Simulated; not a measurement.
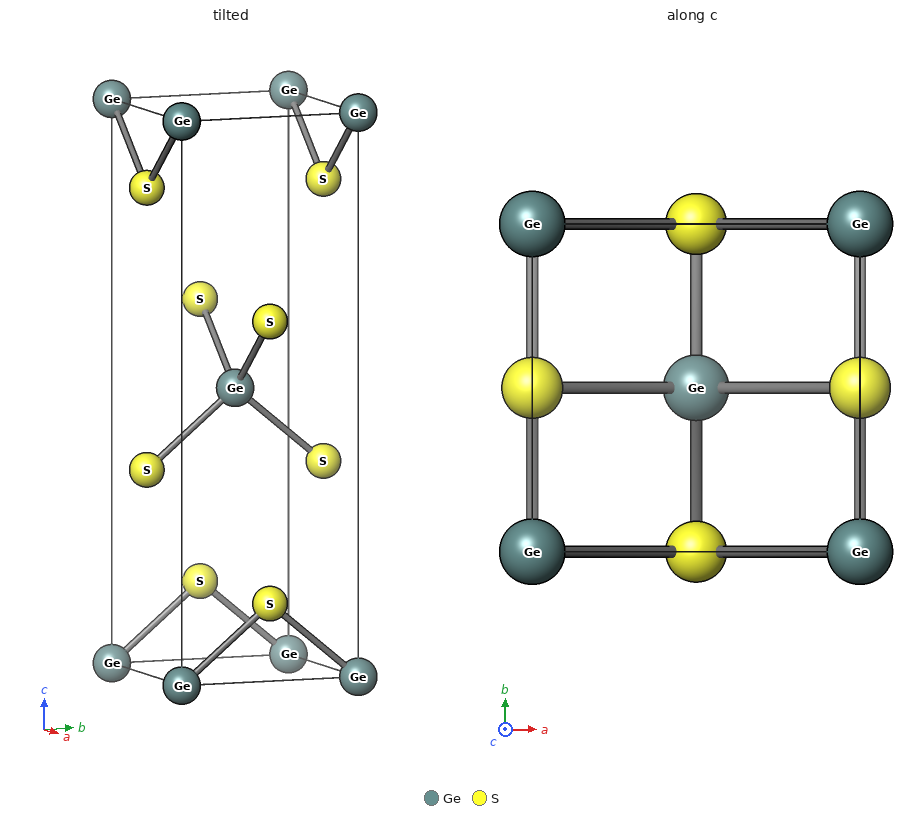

The figure gives a ball-and-stick picture of the atoms, viewed slightly off an axis and along the c axis. The edges of the conventional unit cell are marked. Cell: a = 3.45 Å, b = 3.45 Å, c = 10.33 Å, α = 90.00°, β = 90.00°, γ = 90.00°.

The structure was taken from a structure listed in the Materials Project. Earlier steps of the study may have refined or changed the cell and positions. It was run through an electronic-structure code as a DFT input.

Summary of the structure:

Answer. The material is GeS2. The structure has P4_2/nmc (No. 137) symmetry and a primitive tetragonal lattice. There are 6 atoms in the cell: 2 Ge, 4 S. Ge is linked to four S in a distorted tetrahedral arrangement at about 2.2 Å. S is surrounded by two Ge in a bent arrangement at about 2.2 Å. The bonds build GeS2 layers parallel to (001).

Electronic-structure method: DFT PBEsol+D3(BJ), scalar-relativistic, plane waves, PAW. Parameters: a cutoff energy of 420 eV, k-point mesh 8×8×4, Gaussian smearing of 0.02 eV, no spin polarisation.

How large a gap does the method give, if there is one?

Answer. A semiconductor at this level, with a gap of 1.05 eV, indirect.

List the Bader charges.

Answer. Ge +1.27 e; S -0.63 e.

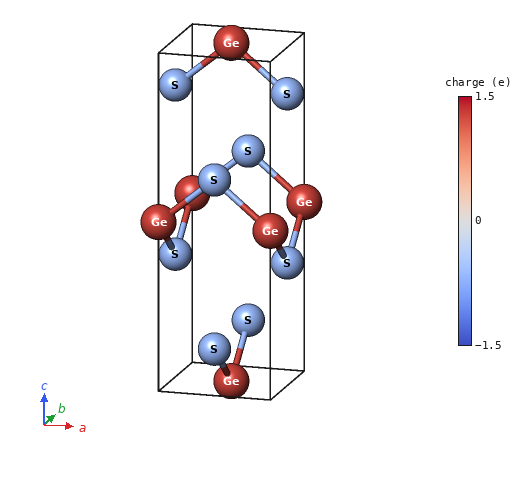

The atoms coloured by those charges. The run's cell of 6 atoms is drawn, so axes and origin can differ from the first picture.

Is this the optimised geometry for these settings?

Answer. Yes. All forces vanish to within 0.01 eV/Å. The pressure is 0.0 GPa, close to zero.

Run time: the PBEsol+D3(BJ) single point behind this (6 atoms in its input) took 1.7 min (wall time) on one thread of Arm Neoverse V1, with a peak memory of 0.59 GiB. Command: `dft run input.yaml --threads 1 --pin off --max-ram 2560MiB --backend cpu --events-out ev --progress --plain --runs-dir out`. The host was shared with other jobs. The program was a development build.
